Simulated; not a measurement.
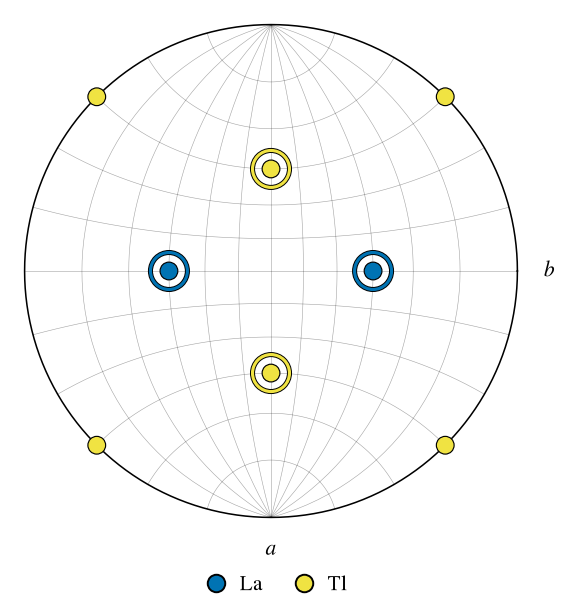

Crystal: LaTl3, the geometry relaxed with DFT PBE, scalar-relativistic, plane waves, PAW. Directions from one thallium atom at (0, 1/2, 1/2) to its bonded neighbours, in stereographic projection down c (filled: above the plane of the page or in it, open: below). Symmetry computed with spglib at a tolerance of 0.002 Å; standard conventional cell.

Neighbours are counted up to 3.88 Å for La, 3.54 Å for Tl.

```yaml
crystal:
  lattice:
    - [4.90224, 0.00000, 0.00000]
    - [0.00000, 4.90224, 0.00000]
    - [0.00000, 0.00000, 4.90224]
  atoms:
    - { symbol: La, position: [0.00000, 0.00000, 0.00000] }
    - { symbol: Tl, position: [0.00000, 0.50000, 0.50000] }
    - { symbol: Tl, position: [0.50000, 0.50000, 0.00000] }
    - { symbol: Tl, position: [0.50000, 0.00000, 0.50000] }
```

How many neighbours are there, and at what angles?

Answer. 12: 4 La at 3.47 Å, 8 Tl at 3.47 Å. Angles between bonds: 60° (24×), 90° (12×), 120° (24×), 180° (6×).

What is the site's symmetry in the crystal?

Answer. Point group 4/mmm (D4h), order 16: one fourfold axis, four twofold axes, five mirror planes, an inversion centre. In Pm-3m (No. 221) this is Wyckoff position 3c.

Run time: the PBE cell relaxation behind this (4 atoms in its input) needed 54 s on one thread of Arm Neoverse V2, with a peak memory of 0.54 GiB. The command was `dft run input.yaml --threads 1 --pin off --max-ram 2048MiB --backend cpu --events-out ev --progress --plain --runs-dir out`. The host was shared with other jobs. The program was a development build.
